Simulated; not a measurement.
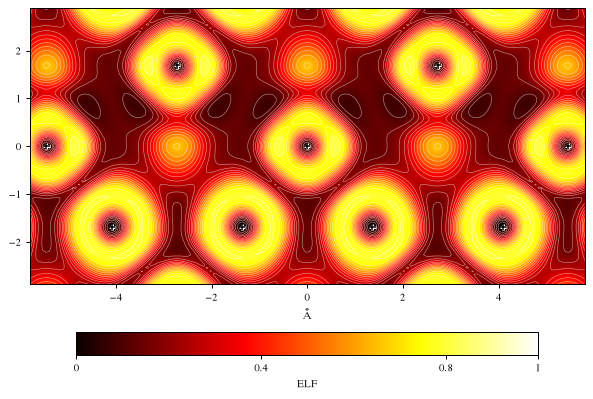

The electron localisation function on a plane through atoms (crosses mark nuclei in the plane).

These are results of an electronic-structure code, DFT PBEsol, scalar-relativistic, plane waves, PAW, not measurements.

Candidates:
A. Ir, a = 3.83 Å, b = 3.83 Å, c = 3.83 Å, α = 90.00°, β = 90.00°, γ = 90.00°. Space group Fm-3m; computed without spin polarisation.
B. NbN, a = 2.93 Å, b = 2.93 Å, c = 5.45 Å, α = 90.00°, β = 90.00°, γ = 120.00°. Space group P6₃/mmc; computed pressure about 11 GPa in this cell.

> Which system is this?

Candidate B: NbN on the (110) plane of the conventional cell, which holds Nb and N. Nb–N (2.17 Å): the ELF peaks at about 0.80 in the valence shell of N, 0.7 Å from its nucleus, and drops to about 0.20 between the two atoms: no shared electron pair shows on this line.

Run times: of two timed runs behind this (PBEsol cell relaxation), the shorter took 3 s of wall time and the longer 25 s, on 1 to 2 threads of AMD EPYC 9R45 (Zen 5) or Intel Xeon 6975P-C (Granite Rapids). The hosts were shared, so the times are rough. The program was a development build.
